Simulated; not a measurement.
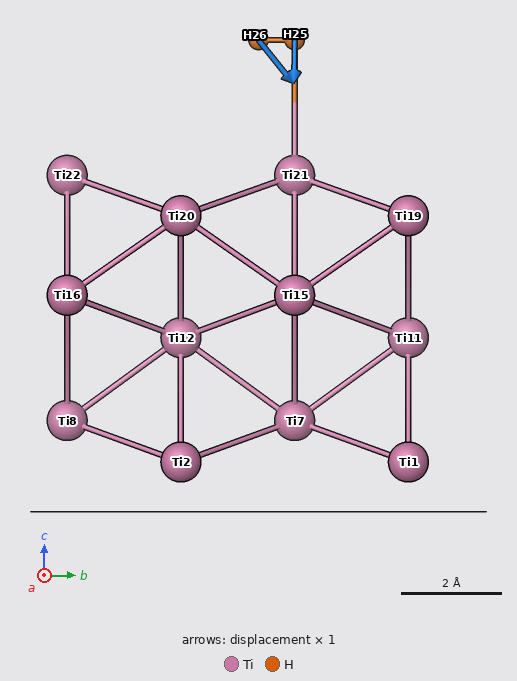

This is a constrained relaxation of a slab of composition Ti$_{12}$H (cut from the P6_3/mmc phase). The starting structure is drawn; blue arrows show the displacements, at their true length.

The picture is a ball-and-stick view of the cell of the calculation, outlined in the plane, without the vacuum (origin shifted), seen along the a axis.

Case: 1 H2 a cell, flat, over a top Ti site. The slab is the (1 0 0) face of Ti with H2 on it. 12 atoms are held fixed.

Level of theory: DFT PBE+D3(BJ), scalar-relativistic, plane waves, PAW. Settings: plane-wave cutoff 420 eV; k-point mesh 3 × 2 × 1; occupations gaussian; smearing width 0.1 eV; no spin polarisation; dipole correction; atoms relaxed in a fixed cell; force threshold 0.04 eV/Å; at most 100 steps.

Question: What happened in the run?

Answer: Over 10 geometry steps the energy falls by 0.396 eV per cell of the calculation. The largest force component left free by the constraints goes from 0.37 to 0.039 eV/Å. The atom that moves furthest is an H atom (1.18 Å at 40° to the normal (−c side)). By element the largest moves are H 1.18 Å, Ti 0.09 Å. The cell doesn't change. Near-neighbour distances that change, for instance: H–Ti 2.822 → 1.923 Å, H–Ti 2.720 → 1.924 Å, Ti–Ti 2.811 → 2.927 Å, H–H 0.750 → 0.846 Å. New near contacts form: H–Ti (2.82 → 1.92 Å).

Limits of the set-up: the periodic images lie only 5.8 Å apart, so the values are limited by the cell's size.

Time and hardware: the PBE+D3(BJ) relaxation behind this (26 atoms in its input) took 4.8 min of wall time on 4 threads of Intel Xeon 6975P-C (Granite Rapids), with a peak memory of 3.3 GiB. Command: `dft run input.yaml --threads 4 --pin off --max-ram 10240MiB --backend cpu --events-out ev --progress --plain --runs-dir out`. The host was shared, so the time is rough. The program was a development build.
